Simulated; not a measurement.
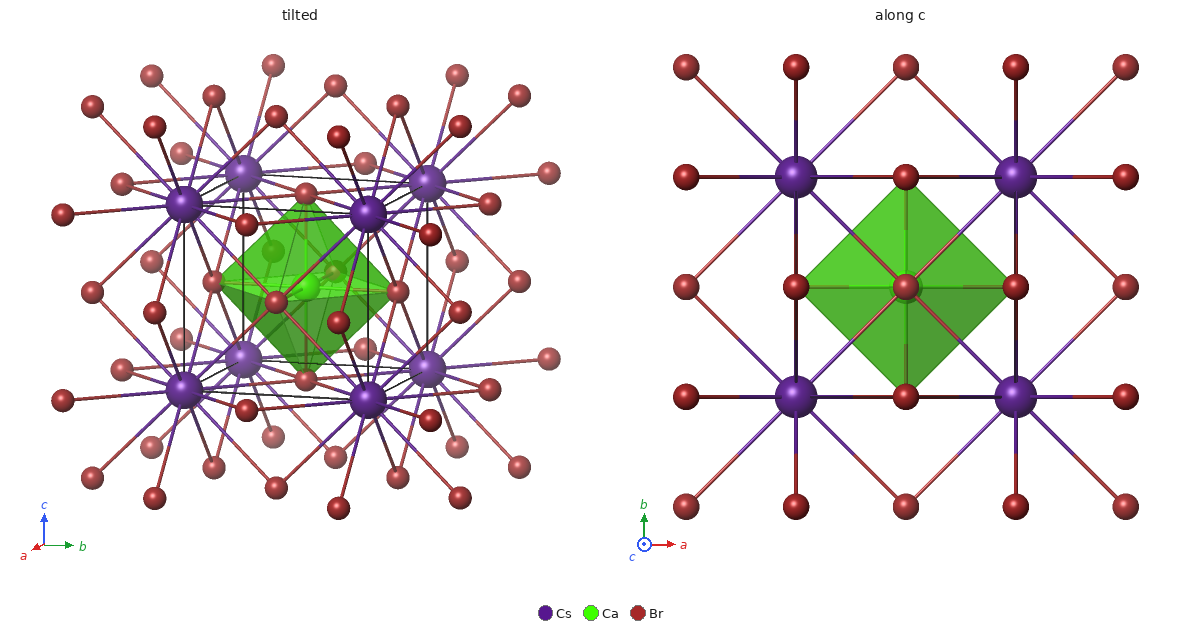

This polyhedral model is shown slightly off an axis and along the c axis. The wireframe shows the conventional unit cell. A few atoms beyond the faces are included. Cell: a = 5.707 Å, b = 5.707 Å, c = 5.565 Å, α = 90.00°, β = 90.00°, γ = 90.00°.

Give a description of the structure.

The solid is CsCaBr3. It belongs to space group P4/mmm (No. 123) and has a primitive tetragonal lattice. Counting shared atoms by their share gives 1 Cs, 1 Ca, 3 Br, or 5 atoms. The polyhedra are CaBr6 octahedra; they share corners. About every Cs there are twelve Br in a cuboctahedral arrangement at about 4.0 Å. Around each Ca lie six Br in an octahedral arrangement at about 2.8 to 2.9 Å. Br is coordinated by four Cs and two Ca in a distorted octahedral arrangement (about 4.0 Å to Cs, 2.8 to 2.9 Å to Ca). The bonds build a three-dimensional framework.

The cell started as a structure listed in the Materials Project. The cell was then strained or its atoms displaced on purpose. The program was used for an electronic-structure calculation on it.

Run time: the PBE single point behind this (5 atoms in its input) needed 2.6 s (wall time) on 4 threads of Arm Neoverse V1, with a peak memory of 0.49 GiB. The host was shared, so the time is rough. The program was a development build.
